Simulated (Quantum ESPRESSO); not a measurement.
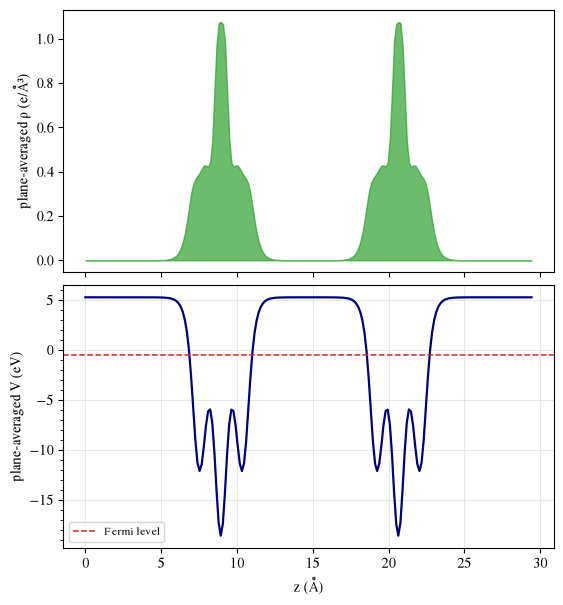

TiS2 (slab). Plane average of the electrostatic potential (local pseudopotential plus Hartree) felt by an electron and of the valence pseudo-density across the slab.

Not relaxed (largest force 0.3 eV/Å).

Theory: Kohn-Sham DFT of a periodic cell, PBEsol, PseudoDojo 0.4.1 SR PBEsol standard (Quantum ESPRESSO 7.5).

Core electrons are replaced by pseudopotentials, and the valence fields are smoothed inside the atomic spheres.

How far above the Fermi level of the calculation is the vacuum level?

Answer. 5.8 eV.

How thick is the slab, and how wide the vacuum?

Answer. The outermost nuclei are 14.6 Å apart, in 6 atomic planes; the rest of the cell's height, 15.0 Å, is vacuum.

Timing: the PBEsol band structure behind this (6 atoms in its input) needed 13 min on 2 MPI ranks of Arm Neoverse V2. The host was shared with other jobs, which can slow a run.
